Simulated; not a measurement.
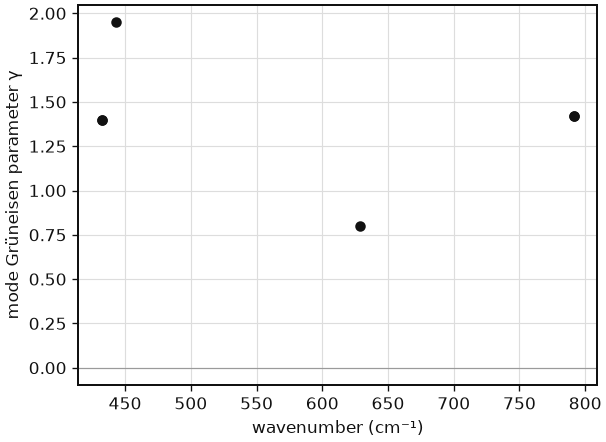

The figure shows the mode Grüneisen parameters against frequency for ScB₂, space group P6/mmm (No. 191).

The given structure:
```yaml
crystal:
  lattice:
    - [3.09882, 0.00000, 0.00000]
    - [-1.54941, 2.68365, 0.00000]
    - [0.00000, 0.00000, 3.45825]
  atoms:
    - { symbol: Sc, position: [0.00000, 0.00000, 0.00000] }
    - { symbol: B, position: [0.33333, 0.66667, 0.50000] }
    - { symbol: B, position: [0.66667, 0.33333, 0.50000] }
```

How it was computed, with an electronic-structure code: mode Grüneisen parameters, minus d ln(frequency) over d ln(volume), from cells at 0.98 and 1.02 times the rest volume with shape and atoms relaxed, modes matched by rank; plane waves with PAW datasets, Γ-centred k mesh. Level: LDA, no spin polarisation.

wave cutoff 420 eV; k mesh 18×18×12; occupations Fermi–Dirac; smearing width 0.15 eV; phonon method linear response; q mesh 1×1×1.

Q: What range do the mode Grüneisen parameters cover, and does any mode soften under pressure?

A: They run from 0.80 to 1.95; none is negative, so every mode shown stiffens under compression.

Limits of the calculation: metal sensitive to the k mesh.

The computed values:

```tsv
at	frequency (cm⁻¹)	γ
(0 0 0)	432.4	1.40
(0 0 0)	432.4	1.40
(0 0 0)	443.4	1.95
(0 0 0)	628.4	0.80
(0 0 0)	791.4	1.42
(0 0 0)	791.4	1.42
```

Wall time of the runs: LDA cell relaxation (3 atoms), 24 s; LDA fixed-volume relaxation (2 runs, 3 atoms), 26 to 28 s each; LDA phonon run (3 runs), 88 to 94 s each. They ran on one thread of Arm Neoverse V1. The times give a sense of scale, and aren't a controlled comparison. The hosts were shared, so the times are rough. The program was a development build.
